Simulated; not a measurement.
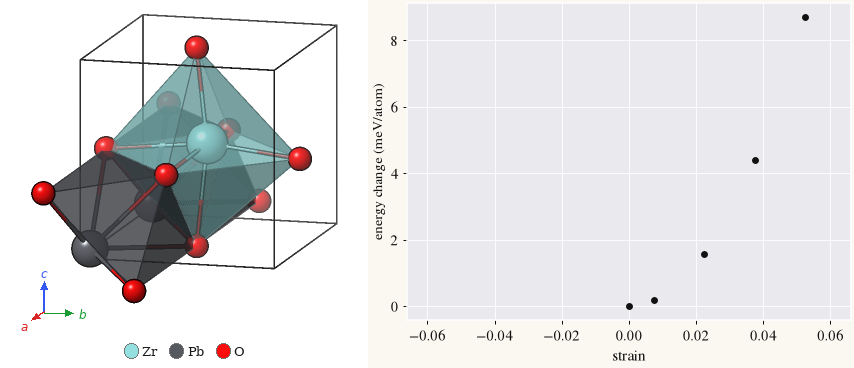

The plot gives the computed energy change against strain for ZrPbO₃, space group Amm2 (No. 38). The cell is drawn beside the plot.

Starting cell:
```
CELL_PARAMETERS angstrom
4.11598 0.00000 0.00000
0.00000 2.93047 2.99744
0.00000 -2.93047 2.99744
ATOMIC_POSITIONS crystal
Zr 0.50000 0.49226 0.49226
Pb 0.00000 0.04978 0.04978
O 0.50000 0.43817 0.97068
O 0.50000 0.97068 0.43817
O 0.00000 0.44211 0.44211
```

How it was computed, with an electronic-structure code: homogeneous strain of a crystal along one Voigt pattern with engineering shear, fractional coordinates fixed, by plane-wave density functional theory with PAW datasets, free energies less that of the undisturbed cell; scalar-relativistic. Level: PBEsol, no spin polarisation.

```tsv
setting	value
wave cutoff	420 eV
k mesh	6×6×6
occupations	Gaussian
smearing width	0.05 eV
k shift	(0, 0, 0) (mesh steps)
start	relaxed
strain pattern	(0, 0, 0, 0, 0, 1) (xx yy zz yz xz xy with engineering shear)
```

The points at strain −0.045, −0.015, 0.03 and 0.06 follow from computed ones by symmetry.

The points at strain −0.0600, −0.0450, −0.0300, −0.0150, 0.0150, 0.0300, 0.0450 and 0.0600 are left out of the plot. What values does the calculation give there?

```json
{"strain": "-0.0600", "energy change (meV/atom)": "11.33"}
{"strain": "-0.0450", "energy change (meV/atom)": "6.37"}
{"strain": "-0.0300", "energy change (meV/atom)": "2.81"}
{"strain": "-0.0150", "energy change (meV/atom)": "0.70"}
{"strain": "0.0150", "energy change (meV/atom)": "0.70"}
{"strain": "0.0300", "energy change (meV/atom)": "2.81"}
{"strain": "0.0450", "energy change (meV/atom)": "6.37"}
{"strain": "0.0600", "energy change (meV/atom)": "11.33"}
```

Timing: 8 of the runs behind this (PBEsol single point; inputs of 5 atoms) took 9.9 to 12 s of wall time each (median 10 s), on one thread of Arm Neoverse V2. Launch command: `dft run input.yaml --threads 1 --pin off --max-ram 2560MiB --backend cpu --events-out ev --progress --plain --runs-dir out`. The hosts were shared with other jobs. The program was a development build.
